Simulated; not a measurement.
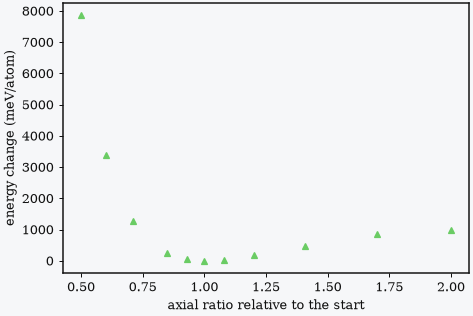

The picture above shows the energy change against relative axial ratio for AlRu, space group Pm-3m (No. 221).

Starting cell:
```xyz
2
Lattice="2.9916 0.0000 0.0000 0.0000 2.9916 0.0000 0.0000 0.0000 2.9916" Properties=species:S:1:pos:R:3 pbc="T T T"
Al    0.0000    0.0000    0.0000
Ru    1.4958    1.4958    1.4958
```

Method: deformation of a crystal at fixed volume, lengths along the axis scaled against those across it, fractional coordinates fixed, by plane-wave density functional theory with PAW datasets, free energies less that of the undisturbed cell; scalar-relativistic. Level: r2SCAN, no spin polarisation.

- wave cutoff: 500 eV
- k mesh: 22×22×22
- occupations: Gaussian
- smearing width: 0.15 eV
- k shift: (0, 0, 0) (mesh steps)
- start: as given
- path: trigonal
- axis direction: (0.5774, 0.5774, 0.5774) (Cartesian unit vector)

Q: Where does the curve of the energy change have its lowest point?

A: The lowest computed point is at relative axial ratio 1.00 (0 meV/atom).

Keep in mind: atoms far too close at some points of the scan; reference crystal is not relaxed.

Time and hardware: 11 of the runs behind this (r2SCAN single point; inputs of 2 atoms) took 10 to 48 s of wall time each (median 33 s), on one thread of Intel Xeon at 2.7 GHz. Launch command: `dft run input.yaml --threads 1 --pin off --max-ram 2560MiB --backend cpu --events-out ev --progress --plain --runs-dir out`. The hosts were shared, and the program was a development build.
